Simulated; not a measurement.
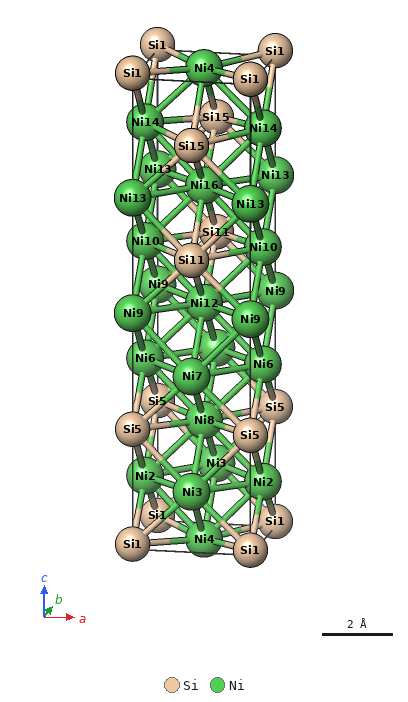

Figure 1. The input geometry of run A (ball-and-stick view of the cell of the calculation, seen slightly off an axis; atoms are numbered from 1 in the order of the input). An atom can appear more than once, as a periodic image.

# Ni$_{3}$Si: a changed input and its effect

System: Ni$_{3}$Si (interface cell, 16 atoms in the cell).
Method of run A: DFT PBEsol, scalar-relativistic, plane waves, PAW, no spin polarisation.

The structure derives from an entry of the Crystallography Open Database. Text and figures count atoms from 1; the logs count them from 0 in places.

Input, run A:
```yaml
crystal:
  lattice:
    - [3.4612022787, 0.0, 0.0]
    - [0.0, 3.4612022787, 0.0]
    - [0.0, 0.0, 13.9519823234]
  atoms:
    - { symbol: Si, position: [0.0, 0.0, 0.0110577659] }
    - { symbol: Ni, position: [0.0, 0.5, 0.1261309016] }
    - { symbol: Ni, position: [0.5, 0.0, 0.1285273221] }
    - { symbol: Ni, position: [0.5, 0.5, -0.0018019058] }
    - { symbol: Si, position: [0.0, 0.0, 0.254957147] }
    - { symbol: Ni, position: [0.0, 0.5, 0.3752215646] }
    - { symbol: Ni, position: [0.5, 0.0, 0.3734361178] }
    - { symbol: Ni, position: [0.5, 0.5, 0.2507475889] }
    - { symbol: Ni, position: [0.0, 0.0, 0.5015638822] }
    - { symbol: Ni, position: [0.0, 0.5, 0.6242524111] }
    - { symbol: Si, position: [0.5, 0.0, 0.620042853] }
    - { symbol: Ni, position: [0.5, 0.5, 0.4997784354] }
    - { symbol: Ni, position: [0.0, 0.0, 0.7464726779] }
    - { symbol: Ni, position: [0.0, 0.5, 0.8768019058] }
    - { symbol: Si, position: [0.5, 0.0, 0.8639422341] }
    - { symbol: Ni, position: [0.5, 0.5, 0.7488690984] }
basis:
  ecutwfc: 420
kpoints:
  mp_grid: { grid: [16, 16, 6] }
hamiltonian:
  xc: pbesol
scf:
  occupations: { method: gaussian, width: 0.1 }
output:
  forces: true
  stress: true
  eigenvalues: true
  write_density: true
  write_potential: true
  elf: true
  volumetric_format: npy
```

Command:
```bash
dft run input.yaml --threads 4 --pin off --max-ram 11264MiB --backend cpu --events-out ev --progress --plain --runs-dir out
```

Hardware: 4 threads of Intel Xeon @ 2.50GHz (Skylake/Cascade Lake), 189 GiB of memory available, shared host.

Output, shortened to warnings, some set-up lines, iterations and results (run A):
```
Basis set: ecut = 420 eV, 3235 PW (Γ), exchange–correlation on 48×48×192 points (8 copies of the dense FFT grid, shifted against one another)
Symmetry: 8 space group operations
k-points: 324 of 1536
Initial density: superposition of atomic densities (neutral atoms: chi_scale 0, normalization atom), corrected by the library's trained network
[...]
SCF iter   1: F=—  HF=-72153.021782 eV  |F-HF|=—  |Δ(HF+E_count)|=         —  Δρ=2.38e-2  dr2=1.50e0  ethr=1.77e-3  ⟨swp⟩=5.0  Hψ=154459  notcnv=0  defer=644
SCF iter   2: F=—  HF=-72152.941738 eV  |F-HF|=—  |Δ(HF+E_count)|=   8.00e-2  Δρ=7.54e-3  dr2=5.12e-1  ethr=6.47e-4  ⟨swp⟩=2.0  Hψ=54575  notcnv=0  defer=4985
SCF iter   3: F=—  HF=-72152.926837 eV  |F-HF|=—  |Δ(HF+E_count)|=   1.49e-2  Δρ=2.62e-3  dr2=1.58e-1  ethr=2.21e-4  ⟨swp⟩=1.0  Hψ=40417  notcnv=0  defer=4985
SCF iter   4: F=—  HF=-72152.921846 eV  |F-HF|=—  |Δ(HF+E_count)|=   4.99e-3  Δρ=1.19e-3  dr2=1.68e-2  ethr=6.79e-5  ⟨swp⟩=1.1  Hψ=40553  notcnv=0  defer=4985
SCF iter   5: F=—  HF=-72152.921107 eV  |F-HF|=—  |Δ(HF+E_count)|=   7.39e-4  Δρ=6.70e-4  dr2=4.84e-4  ethr=7.25e-6  ⟨swp⟩=1.5  Hψ=41807  notcnv=0  defer=4985
SCF iter   6: F=—  HF=-72152.921078 eV  |F-HF|=—  |Δ(HF+E_count)|=   2.85e-5  Δρ=2.07e-4  dr2=2.57e-4  ethr=2.09e-7  ⟨swp⟩=2.0  Hψ=75224  notcnv=0  defer=4985
SCF iter   7: F=—  HF=-72152.921076 eV  |F-HF|=—  |Δ(HF+E_count)|=   1.94e-6  Δρ=4.99e-5  dr2=2.06e-5  ethr=1.11e-7  ⟨swp⟩=1.0  Hψ=40375  notcnv=0  defer=4985
SCF iter   8: F=—  HF=-72152.921041 eV  |F-HF|=—  |Δ(HF+E_count)|=   3.55e-5  Δρ=1.77e-5  dr2=1.56e-6  ethr=8.87e-9  ⟨swp⟩=1.2  Hψ=43308  notcnv=0  defer=4985
SCF iter   9: F=-72152.921040 eV  HF=-72152.921040 eV  |F-HF|=4.90e-8  |Δ(HF+E_count)|=   1.71e-7  Δρ=5.89e-6  dr2=5.00e-8  ethr=4.31e-11  ⟨swp⟩=12.6  Hψ=351435  notcnv=0
SCF 1 converged in 9 iterations: F = -72152.921040 eV  dr2 = 5.00e-8
SCF converged after 9 iterations
Free energy (F): -72152.921040 eV
Harris-Foulkes:  -72152.921040 eV  (|F-HF|=4.90e-8)
Internal energy: -72152.876188 eV  (E = F + TS)
E sigma→0 (E₀):  -72152.898614 eV
Entropy (-TS):   -0.044852 eV (-2.803 meV/atom)
Fermi energy:    18.132968 eV
--- Per-component energies (eV) ---
  E_band       = -3250.512256
  E_kinetic    = 3600.151795
  E_local      = -48806.428737  (includes V_loc(G=0)·N_el)
  E_nonlocal   = 7738.580853
  E_hartree    = 21022.711493
  E_xc         = -1252.293894
  E_vxc        = -1525.758639  (∫ρ·V_xc dr)
  E_paw        = -21140.309820  (= ΣΔE_a)
  E_vpaw       = -6302.502482  (= ΣTr[D̂ρ^β])
  E_aug_tail   = 0.005876  (compensation charges beyond the density's cutoff)
  E_ewald      = -33317.787463
  E_core_change = 2.493709  (= ΣΔE_core)
  E_smearing   = -0.044852  (= −TS)
  E_closure    = -0.000000  (closes the sum)
  Σ components = -72152.921040   (vs F -72152.921040, Δ=0.00e0)
--- Forces (eV/Å), atoms counted from 1 ---
  atom   1  Si     0.00000000     0.00000000     0.00550586
  atom   2  Ni    -0.00000000     0.00000000     0.00008593
  atom   3  Ni    -0.00000000     0.00000000     0.00320801
  atom   4  Ni    -0.00000000     0.00000000    -0.00822343
  atom   5  Si    -0.00000000     0.00000000     0.01261738
  atom   6  Ni    -0.00000000     0.00000000     0.00226113
  atom   7  Ni    -0.00000000     0.00000000     0.00091654
  atom   8  Ni    -0.00000000     0.00000000    -0.00430792
  atom   9  Ni     0.00000000     0.00000000    -0.00091654
  atom  10  Ni     0.00000000     0.00000000     0.00430792
  atom  11  Si     0.00000000     0.00000000    -0.01261738
  atom  12  Ni     0.00000000     0.00000000    -0.00226113
  atom  13  Ni     0.00000000     0.00000000    -0.00320801
  atom  14  Ni     0.00000000     0.00000000     0.00822343
  atom  15  Si    -0.00000000     0.00000000    -0.00550586
  atom  16  Ni     0.00000000     0.00000000    -0.00008593
  max |Σ_I F_I| component: 3.04e-18 eV/Å
--- Stress (GPa, compression-positive) ---
        0.419068       0.000000      -0.000000
        0.000000      -0.755380      -0.000000
       -0.000000      -0.000000       0.050549
  P = ⅓ Tr σ = -0.0953 GPa (-0.953 kbar)
```

For run B the input was changed thus:
```diff
-  mp_grid: { grid: [16, 16, 6] }
+  mp_grid: { grid: [10, 10, 3] }
+  convergence: { dr2_threshold: 1.0e-11 }
-  write_density: true
-  write_potential: true
-  elf: true
-  volumetric_format: npy
```

What does this change do to the results?

The free energy of run B is 0.03 meV per atom higher, which comes mainly from the change of mesh; a solver setting shouldn't move a converged energy. The SCF takes 14 iterations against 9. The irreducible k-points go from 324 to 72. On the same kind of shared host run B took about 0.21 times as long.

Output, shortened to warnings, some set-up lines, iterations and results (run B):
```
Basis set: ecut = 420 eV, 3235 PW (Γ), exchange–correlation on 48×48×192 points (8 copies of the dense FFT grid, shifted against one another)
Symmetry: 8 space group operations
k-points: 72 of 300
Initial density: superposition of atomic densities (neutral atoms: chi_scale 0, normalization atom), corrected by the library's trained network
[...]
SCF iter   1: F=—  HF=-72153.019767 eV  |F-HF|=—  |Δ(HF+E_count)|=         —  Δρ=2.36e-2  dr2=1.44e0  ethr=1.77e-3  ⟨swp⟩=5.0  Hψ=34342  notcnv=0  defer=144
SCF iter   2: F=—  HF=-72152.940504 eV  |F-HF|=—  |Δ(HF+E_count)|=   7.93e-2  Δρ=7.45e-3  dr2=4.85e-1  ethr=6.20e-4  ⟨swp⟩=2.0  Hψ=12124  notcnv=0  defer=1115
SCF iter   3: F=—  HF=-72152.926092 eV  |F-HF|=—  |Δ(HF+E_count)|=   1.44e-2  Δρ=2.59e-3  dr2=1.49e-1  ethr=2.09e-4  ⟨swp⟩=1.0  Hψ=8979  notcnv=0  defer=1115
SCF iter   4: F=—  HF=-72152.921322 eV  |F-HF|=—  |Δ(HF+E_count)|=   4.77e-3  Δρ=1.17e-3  dr2=1.62e-2  ethr=6.44e-5  ⟨swp⟩=1.1  Hψ=9011  notcnv=0  defer=1115
SCF iter   5: F=—  HF=-72152.920618 eV  |F-HF|=—  |Δ(HF+E_count)|=   7.04e-4  Δρ=6.56e-4  dr2=4.64e-4  ethr=6.98e-6  ⟨swp⟩=1.5  Hψ=9289  notcnv=0  defer=1115
[... 5 lines ...]
SCF iter  11: F=—  HF=-72152.920552 eV  |F-HF|=—  |Δ(HF+E_count)|=   1.40e-9  Δρ=1.01e-6  dr2=2.78e-9  ethr=8.26e-12  ⟨swp⟩=2.3  Hψ=14209  notcnv=0  defer=1115
SCF iter  12: F=—  HF=-72152.920552 eV  |F-HF|=—  |Δ(HF+E_count)|=  2.33e-10  Δρ=3.99e-7  dr2=1.91e-10  ethr=1.20e-12  ⟨swp⟩=2.2  Hψ=12627  notcnv=0  defer=1115
SCF iter  13: F=—  HF=-72152.920552 eV  |F-HF|=—  |Δ(HF+E_count)|=  2.91e-11  Δρ=1.05e-7  dr2=1.50e-11  ethr=1.00e-12  ⟨swp⟩=1.0  Hψ=8965  notcnv=0  defer=1115
SCF iter  14: F=-72152.920552 eV  HF=-72152.920552 eV  |F-HF|=4.37e-11  |Δ(HF+E_count)|=  1.46e-11  Δρ=3.84e-8  dr2=3.69e-12  ethr=1.00e-12  ⟨swp⟩=10.2  Hψ=52896  notcnv=0
SCF 1 converged in 14 iterations: F = -72152.920552 eV  dr2 = 3.69e-12
SCF converged after 14 iterations
Free energy (F): -72152.920552 eV
Harris-Foulkes:  -72152.920552 eV  (|F-HF|=4.37e-11)
Internal energy: -72152.874199 eV  (E = F + TS)
E sigma→0 (E₀):  -72152.897375 eV
Entropy (-TS):   -0.046353 eV (-2.897 meV/atom)
Fermi energy:    18.131330 eV
--- Per-component energies (eV) ---
  E_band       = -3250.491688
  E_kinetic    = 3600.172325
  E_local      = -48806.530522  (includes V_loc(G=0)·N_el)
  E_nonlocal   = 7738.634144
  E_hartree    = 21022.783806
  E_xc         = -1252.288639
  E_vxc        = -1525.752051  (∫ρ·V_xc dr)
  E_paw        = -21140.357434  (= ΣΔE_a)
  E_vpaw       = -6302.589046  (= ΣTr[D̂ρ^β])
  E_aug_tail   = 0.005875  (compensation charges beyond the density's cutoff)
  E_ewald      = -33317.787463
  E_core_change = 2.493709  (= ΣΔE_core)
  E_smearing   = -0.046353  (= −TS)
  E_closure    = -0.000000  (closes the sum)
  Σ components = -72152.920552   (vs F -72152.920552, Δ=0.00e0)
--- Forces (eV/Å), atoms counted from 1 ---
  atom   1  Si     0.00000000     0.00000000    -0.00363060
  atom   2  Ni    -0.00000000     0.00000000     0.00225401
  atom   3  Ni     0.00000000     0.00000000     0.00836831
  atom   4  Ni    -0.00000000     0.00000000    -0.00900344
  atom   5  Si    -0.00000000     0.00000000     0.00806528
  atom   6  Ni    -0.00000000     0.00000000     0.00471885
  atom   7  Ni    -0.00000000     0.00000000     0.00066352
  atom   8  Ni    -0.00000000     0.00000000    -0.00022960
  atom   9  Ni     0.00000000     0.00000000    -0.00066352
  atom  10  Ni     0.00000000     0.00000000     0.00022960
  atom  11  Si     0.00000000     0.00000000    -0.00806528
  atom  12  Ni     0.00000000     0.00000000    -0.00471885
  atom  13  Ni    -0.00000000     0.00000000    -0.00836831
  atom  14  Ni     0.00000000     0.00000000     0.00900344
  atom  15  Si    -0.00000000     0.00000000     0.00363060
  atom  16  Ni     0.00000000     0.00000000    -0.00225401
  max |Σ_I F_I| component: 8.67e-19 eV/Å
--- Stress (GPa, compression-positive) ---
        0.438764       0.000000      -0.000000
        0.000000      -0.742896       0.000000
       -0.000000       0.000000       0.021180
  P = ⅓ Tr σ = -0.0943 GPa (-0.943 kbar)
```

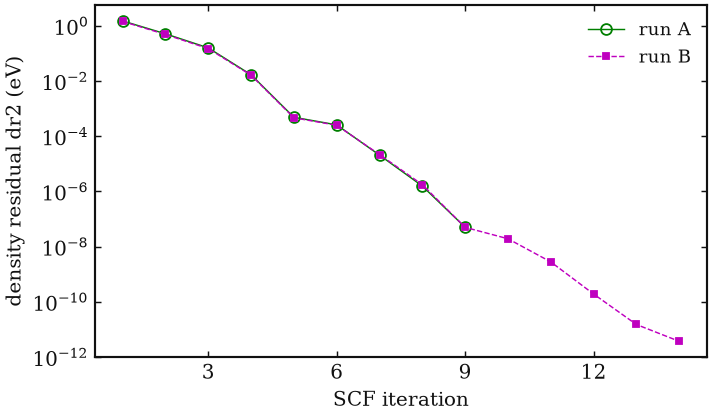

Figure 2. Convergence of the two runs: density residual dr2 against the SCF iteration. Run A takes 9 iterations in all, and run B takes 14.

The two runs side by side:

| quantity | run A | run B |
| --- | --- | --- |
| outcome | converged | converged |
| free energy per atom (eV) | −4509.5576 | −4509.5575 |
| energy per atom, smearing taken to zero (eV) | −4509.5562 | −4509.5561 |
| gap on the mesh (eV) | 0.00 | 0.00 |
| largest force (eV/Å) | 0.013 | 0.009 |
| SCF iterations | 9 | 14 |
| irreducible k-points | 324 | 72 |
| plane waves at Γ | 3235 | 3235 |
| wall time (shared host) | 5.2 min | 65 s |

For both runs: The run has no spin polarisation, so a magnetic state may lie lower.
